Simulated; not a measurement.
Input structure:

```
In Rh
1.0
     3.17188    0.00000    0.00000
     0.00000    3.17188    0.00000
     0.00000    0.00000    3.17188
In Rh
1 1
Cartesian
  1.5859 1.5859 1.5859
  0.0000 0.0000 0.0000
```

Give a crystallographic description of this input.

Answer. The compound is InRh. The space group is Pm-3m (No. 221); the lattice is primitive cubic. It belongs to the family called caesium chloride (CsCl, B2) type. Cell content 1 In, 1 Rh; Z = 1. Each In atom has eight Rh in a cubic arrangement at 2.75 Å around it. Each Rh has eight In in a cubic arrangement at 2.75 Å. The bonds build a three-dimensional framework.

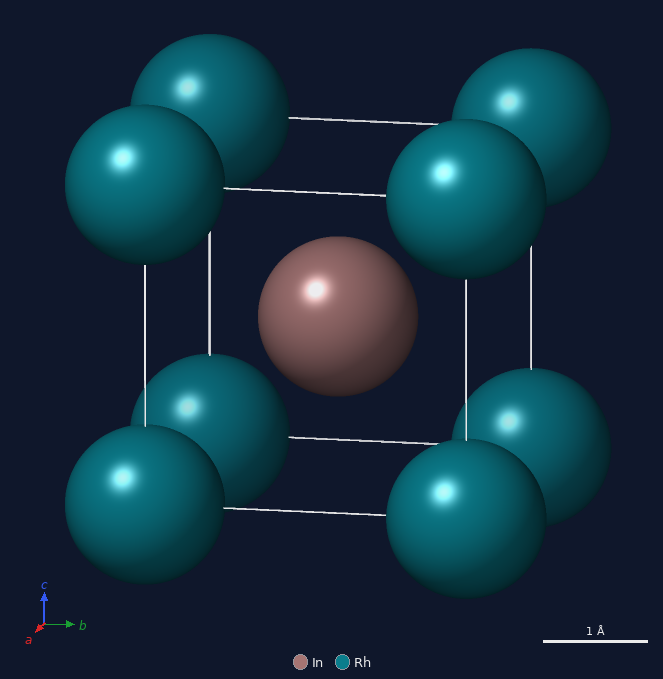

Shown here is a spheres-only view of the crystal, taken slightly off an axis. The edges of the conventional unit cell are marked.

Provenance: a structure based on an entry of the Crystallography Open Database. The cell was then strained or its atoms displaced on purpose. The program was used for an electronic-structure calculation on it.

At this level of theory the cell isn't at rest (compressed, at 6 GPa), so its distances can differ from those at equilibrium, the more so the softer the solid.

Time and hardware: a run of the r2SCAN single point behind this (2 atoms in its input) took 24 s on one thread of Intel Xeon at 2.5 GHz (Skylake/Cascade Lake), with a peak memory of 0.46 GiB. The host was shared, so the time is rough. The program was a development build.
